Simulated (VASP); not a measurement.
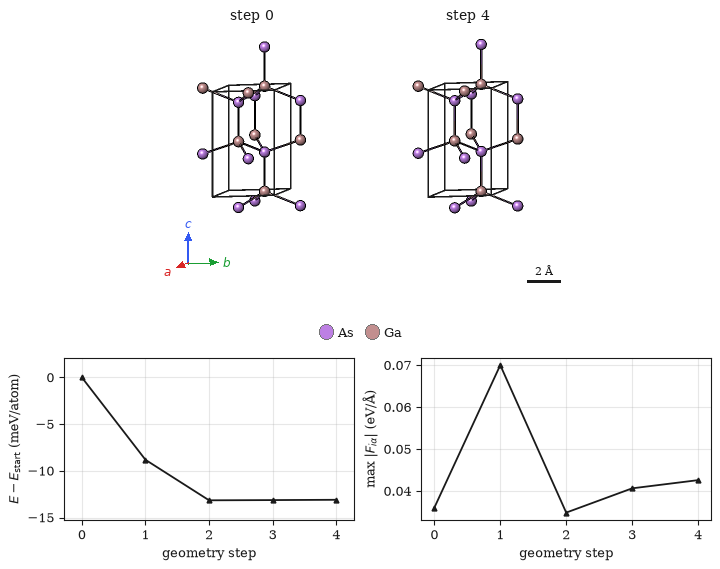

First and last geometry of a relaxation of solid GaAs (set up in P6_3mc), with the history of the run. Style: ball-and-stick. Shown: the cell of the calculation, slightly off an axis.

The run lets cell and atoms move.

All numbers below come from Kohn-Sham DFT of a periodic cell, LAK, VASP PAW PBE potentials, recommended (VASP 6.6.1).

The input:
```
SYSTEM = GaAs
PREC = Accurate
ENCUT = 600
EDIFF = 1E-6
ISMEAR = -1
SIGMA = 0.05
LREAL = .FALSE.
LASPH = .TRUE.
NELM = 100
ALGO = Normal
ISIF = 3
LWAVE = .FALSE.
LCHARG = .FALSE.
METAGGA = LAK
LMIXTAU = .TRUE.
IBRION = 2
NSW = 40
EDIFFG = -0.01
```

Command:
```bash
cat potpaw_PBE.64/As/POTCAR potpaw_PBE.64/Ga_d/POTCAR > POTCAR
mpirun -np 1 vasp_std > vasp.out
```

Did the run converge, and what did it change?

Answer. The run was cut off at its time limit before it had confirmed the relaxation, so the last structure need not be the relaxed one. The energy falls by 13.1 meV per atom in 4 geometry steps. Largest force component: 0.036 eV/Å at the start, 0.043 eV/Å at the end. Pressure: 3.90 GPa at the start and −0.05 GPa at the end. No atom moves by more than 0.005 Å relative to the cell. Cell: a = b 3.994 → 4.065 Å (+1.8 %), c 6.586 → 6.705 Å (+1.8 %). Volume +5.5 %. Some distances before and after: As–Ga 2.450 → 2.495 Å, As–Ga 2.463 → 2.505 Å. The space group stays P6_3mc (No. 186).

Cost: the LAK cell relaxation behind this (4 atoms in its input) was stopped at its time limit after 25 min of wall time on one MPI rank of Intel Xeon Platinum 8375C (Ice Lake). The host was shared with other jobs, which can slow a run.
